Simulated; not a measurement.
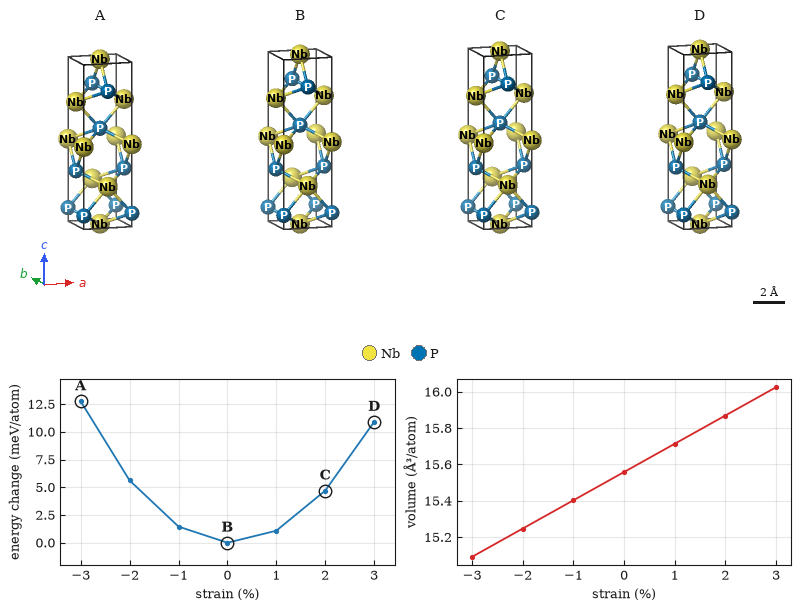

Members of a series of calculations on crystalline NbP (set up in I4_1md), marked on the first curve. Style: ball-and-stick. Shown: the cell of the calculation, slightly off an axis.

Level of theory: DFT PBEsol, scalar-relativistic, plane waves, PAW. (plane-wave cutoff 420 eV; k-point mesh 10 × 10 × 4; occupations gaussian; smearing width 0.1 eV; no spin polarisation)

### Which kind of strain is it, and how does the structure respond?

Strain along c alone, the other axes held, atoms relaxed. A (strain −3.0 %): energy change 12.7 meV/atom, volume 15.09 Å³ per atom. B (strain 0.0 %): energy change 0.0 meV/atom, volume 15.56 Å³ per atom. C (strain 2.0 %): energy change 4.7 meV/atom, volume 15.87 Å³ per atom. D (strain 3.0 %): energy change 10.9 meV/atom, volume 16.02 Å³ per atom. The rest compares A with D. Cell: a = b unchanged at 3.320 Å, c 10.952 → 11.629 Å (+6.2 %). Volume +6.2 %. Some distances before and after: Nb–P 2.491 → 2.548 Å, Nb–P 2.508 → 2.542 Å.

Timing: 7 of the runs behind this (inputs of 8 atoms) needed 27 to 45 s of wall time each (median 39 s), on one thread of AMD EPYC 7R43 (Zen 3) or Intel Xeon 6975P-C (Granite Rapids). The hosts were shared, and the program was a development build.
